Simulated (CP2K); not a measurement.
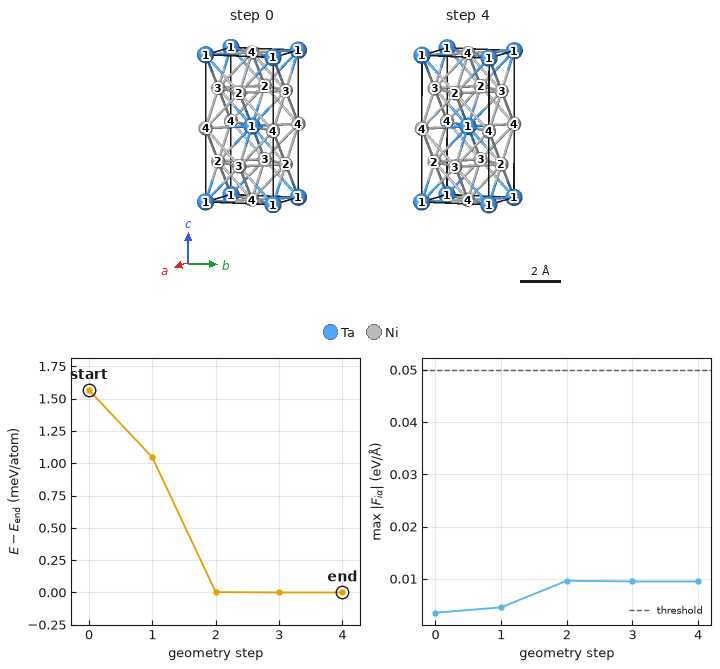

First and last geometry of a relaxation of a crystal of TaNi$_{3}$ (set up in Fmmm), with the history of the run. The picture is a ball-and-stick view of the larger cell on standard axes (2 times the calculation's cell), seen slightly off an axis.

The run lets cell and atoms move.

Level of theory: CP2K 2026.2, Kohn-Sham DFT of a periodic cell, PBEsol, GTH-PBE with UZH-TZVP basis (short-range sets on d metals).

Input
```
&GLOBAL
  PROJECT tani3_vcrelax
  RUN_TYPE CELL_OPT
  PRINT_LEVEL LOW
&END GLOBAL
&FORCE_EVAL
  METHOD QS
  STRESS_TENSOR ANALYTICAL
  &DFT
    BASIS_SET_FILE_NAME BASIS_MOLOPT_UCL
    POTENTIAL_FILE_NAME GTH_POTENTIALS
    UKS T
    MULTIPLICITY 4
    &MGRID
      CUTOFF 600
      REL_CUTOFF 60
      NGRIDS 5
    &END MGRID
    &QS
      METHOD GPW
      EPS_DEFAULT 1.0E-10
      EXTRAPOLATION USE_PREV_P
    &END QS
    &KPOINTS
      SCHEME MONKHORST-PACK 6 6 6
      GAMMA_CENTERED T
    &END KPOINTS
    &SCF
      SCF_GUESS ATOMIC
      EPS_SCF 1.0E-6
      MAX_SCF 150
      ADDED_MOS 26 29
      CHOLESKY OFF
      EPS_EIGVAL 1.0E-7
      &DIAGONALIZATION ON
        ALGORITHM STANDARD
      &END DIAGONALIZATION
      &MIXING ON
        METHOD PULAY_MIXING
        ALPHA 0.4
        BETA 1.5
        NBUFFER 6
      &END MIXING
      &SMEAR ON
        METHOD FERMI_DIRAC
        ELECTRONIC_TEMPERATURE [K] 300.557
      &END SMEAR
    &END SCF
    &XC
      &XC_FUNCTIONAL
        &PBE
          PARAMETRIZATION PBESOL
        &END PBE
      &END XC_FUNCTIONAL
    &END XC
    &PRINT
      &KPOINTS ON
      &END KPOINTS
      &MULLIKEN ON
        &EACH
          CELL_OPT 0
        &END EACH
        ADD_LAST NUMERIC
      &END MULLIKEN
      &MO ON
        ENERGIES T
        OCCUPATION_NUMBERS T
        &EACH
          QS_SCF 0
          CELL_OPT 0
        &END EACH
        ADD_LAST NUMERIC
      &END MO
    &END PRINT
  &END DFT
  &SUBSYS
    &CELL
      A 4.4980001831 0.0000000000 0.0000000000
      B 3.0510556180 3.3013344118 0.0000000000
      C 1.4469445650 0.6268350771 3.2412785571
      PERIODIC XYZ
    &END CELL
    &COORD
      Ta  0.0000000000 0.0000000000 0.0000000000
      Ni  6.7470002746 2.9461271167 2.4309589178
      Ni  2.2490000915 0.9820423722 0.8103196393
      Ni  4.4980001830 1.9640847445 1.6206392785
    &END COORD
    &KIND Ta
      BASIS_SET TZVP-MOLOPT-SR-GTH-q13
      POTENTIAL GTH-PBE-q13
    &END KIND
    &KIND Ni
      BASIS_SET TZVP-MOLOPT-SR-GTH-q18
      POTENTIAL GTH-PBE-q18
      MAGNETIZATION 1.0
    &END KIND
    &PRINT
      &ATOMIC_COORDINATES ON
      &END ATOMIC_COORDINATES
      &CELL ON
      &END CELL
      &SYMMETRY ON
      &END SYMMETRY
    &END PRINT
  &END SUBSYS
  &PRINT
    &FORCES ON
    &END FORCES
    &STRESS_TENSOR ON
    &END STRESS_TENSOR
  &END PRINT
&END FORCE_EVAL
&MOTION
  &CELL_OPT
    OPTIMIZER BFGS
    MAX_ITER 40
    MAX_FORCE [eV*angstrom^-1] 0.05
    RMS_FORCE [eV*angstrom^-1] 0.05
    MAX_DR 1.0E-2
    RMS_DR 1.0E-2
    EXTERNAL_PRESSURE [bar] 0.0
    PRESSURE_TOLERANCE [bar] 300
    KEEP_SPACE_GROUP T
  &END CELL_OPT
  &PRINT
    &TRAJECTORY ON
    &END TRAJECTORY
    &CELL ON
    &END CELL
    &FORCES ON
    &END FORCES
    &STRESS ON
    &END STRESS
    &RESTART OFF
    &END RESTART
    &RESTART_HISTORY OFF
    &END RESTART_HISTORY
  &END PRINT
&END MOTION
```

Command:
```bash
OMP_NUM_THREADS=1 mpirun -n 3 cp2k.psmp -i tani3_vcrelax.inp -o tani3_vcrelax.out
```

Question: Read the history and describe the run.

Answer: It converged. After 4 geometry steps the energy has fallen by 1.6 meV per atom. Largest force component: 0.0035 eV/Å at the start, 0.0095 eV/Å at the end. The atoms keep their places relative to the cell (all moves are under 0.005 Å). The drawn cell changes as follows: a 3.605 → 3.589 Å (−0.4 %), b 3.605 → 3.584 Å (−0.6 %), c 7.409 → 7.387 Å (−0.3 %), β 90.0° → 90.2°; the volume changes by −1.3 %. Among the contacts that change: Ni2–Ni3 2.551 → 2.537 Å, Ta1–Ni4 2.551 → 2.537 Å, Ni2–Ni4 2.584 → 2.573 Å, Ta1–Ni2 2.584 → 2.573 Å. Within 0.06 Å the space group is I4/mmm at the start and I4/mmm at the end; at a tighter tolerance it can be lower.

Limits of the set-up: only the magnetic order of this start and cell was tried (total moment 0.0 μB per cell).

The PBEsol cell relaxation behind this (4 atoms in its input) took 13 min of wall time on 3 MPI ranks of Arm Neoverse V2. The host was shared, so the time is rough.
